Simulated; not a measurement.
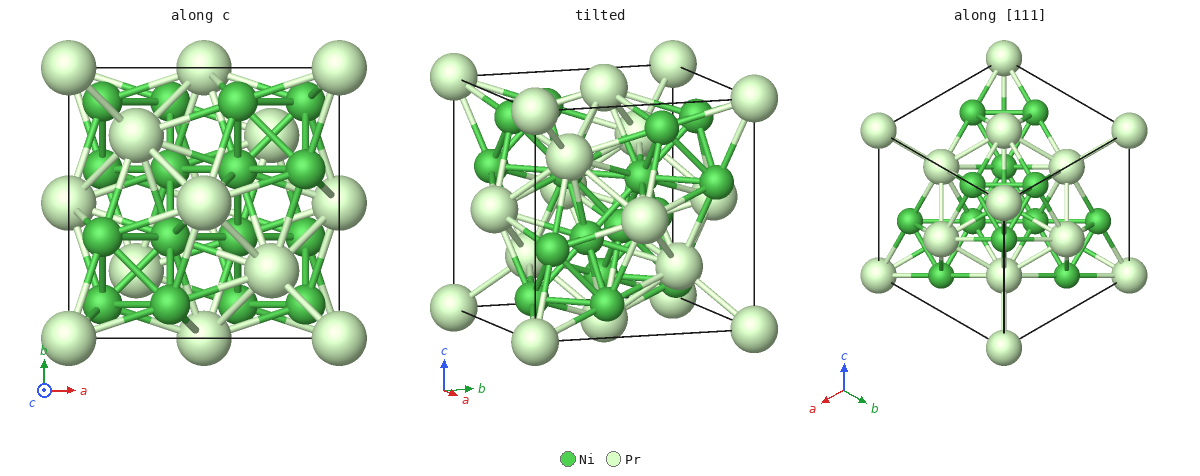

View along the c axis, slightly off an axis and along [111], drawn as a ball-and-stick model. The conventional unit cell is drawn as a box.

The lattice constants are a = 7.32 Å, b = 7.32 Å, c = 7.32 Å, α = 90.00°, β = 90.00°, γ = 90.00°.

**What is the formula unit?**

PrNi$_{2}$. The cell holds 8 Pr, 16 Ni, counting shared atoms by their share.

**State the lattice type.**

Face-centred cubic.

**What kind of network do the bonds form?**

The bonds build a three-dimensional framework.

The picture shows a structure as deposited in the Crystallography Open Database, scaled to 102.2 % of the listed volume; the geometry isn't optimised. It was the input of a calculation with the program.

At this level of theory the cell isn't at rest (stretched, at -5 GPa), so its distances can differ from those at equilibrium, the more so the softer the solid.

Time and hardware: the run behind this (6 atoms in its input) needed 7 min (wall time) on one thread of AMD EPYC 9R45 (Zen 5). The host was shared with other jobs. The program was a development build.
